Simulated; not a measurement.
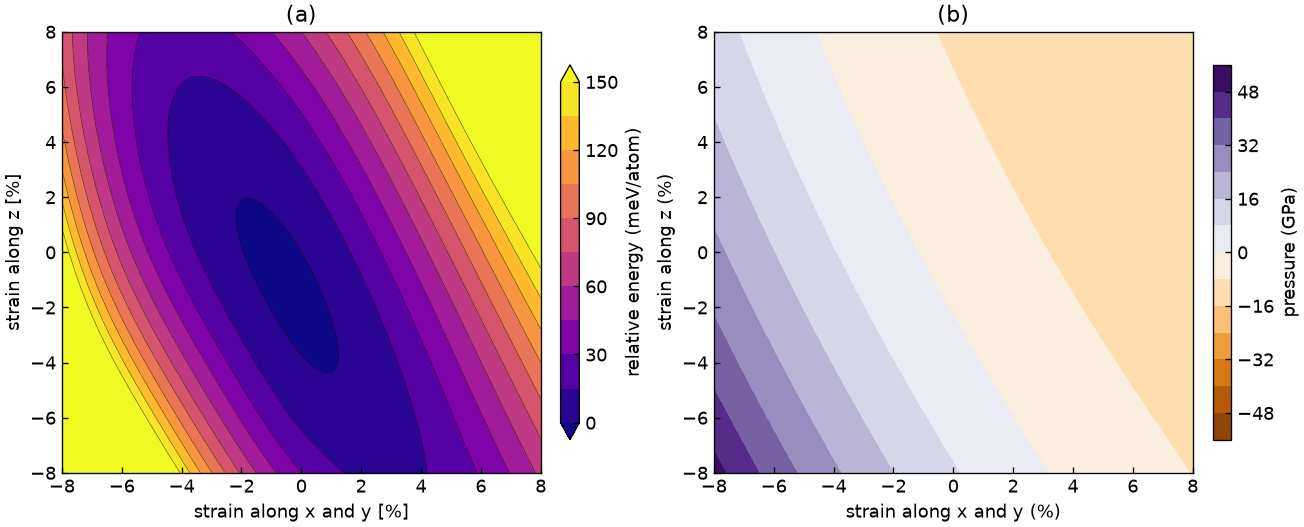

Ag (Fm-3m, No. 225; 1 atom in the cell). 
- The cell is strained homogeneously, by one strain along x and y and another along z, with fractional coordinates fixed (x, y and z along the cube axes).
- Coordinates scanned: (1) strain along x and y; (2) strain along z.
- The scan uses a 5 × 5 grid.
- Energies: meV/atom, counted from the lowest grid point.
- The reference cell is the one listed in the database, not relaxed at this level.
- These are results of DFT PBEsol, scalar-relativistic, plane waves, PAW, not measurements. Settings: cutoff 420 eV, k-mesh 20×20×20, gaussian smearing 0.15 eV, no spin polarisation.

Panel (a) is the energy and panel (b) the computed pressure on the same grid.

In the figure: filled contours, one colour for all values above the top of the scale. Between grid points the surface is interpolated.

How does the pressure vary over the map, and what is it at the lowest grid point?

Answer. It runs from −15 GPa at strain along x and y = 8 %, strain along z = 8 % to 51 GPa at strain along x and y = −8 %, strain along z = −8 %. At the lowest grid point, strain along x and y = 0 %, strain along z = 0 %, it is −3 GPa.
